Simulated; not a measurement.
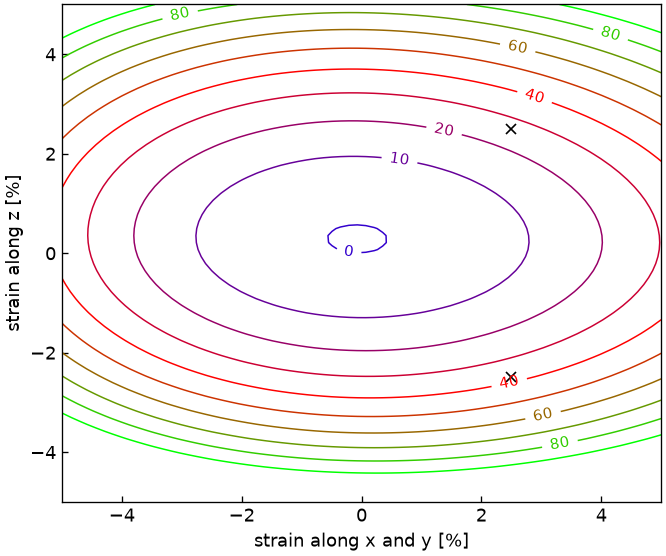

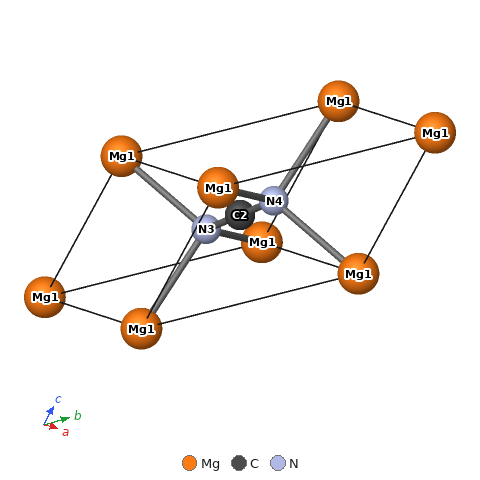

Energy landscape of MgCN₂ (R-3m, No. 166; 4 atoms in the cell). The cell is strained homogeneously, by one strain along x and y and another along z, with fractional coordinates fixed (x along [1 0 0], z along [0 0 1] of the conventional cell). Coordinates scanned: (1) strain along x and y; (2) strain along z. Grid: 5 × 5 points. At 2 points there is no value. Points are written as (first, second). All energies are given in meV/atom relative to the lowest grid point. The reference cell is the one listed in the database, not relaxed at this level. The calculation used an electronic-structure code, DFT PBEsol, scalar-relativistic, plane waves, PAW. Settings: cutoff 420 eV, k-mesh 9×9×9, gaussian smearing 0.05 eV, no spin polarisation.

In the figure: contour lines labelled in meV/atom (none above 90), crosses at grid points without a value. Between grid points the surface is interpolated. The second picture is the structure at the lowest point

**Where are the wells?**

The lowest grid point is at (0.0 %, 0.0 %). No other kind of well shows on this grid. The highest grid point, (−5.0 %, −5.0 %), lies 162 meV/atom above the lowest. Round the minimum the two coordinates are nearly uncoupled. The gap on the k-mesh is 3.8 eV at the lowest point and runs from 2.6 to 4.5 eV over the map.

The values on the grid:

```
strain along z ↓, strain along x and y →  −5.0  −2.5  0.0  2.5  5.0
                                     5.0   109    82   75   84  107
                                     2.5    53    25   18    –   49
                                     0.0    37     8    0    8   30
                                    −2.5    71    40   30    –   59
                                    −5.0   162   129  118  124  144
```
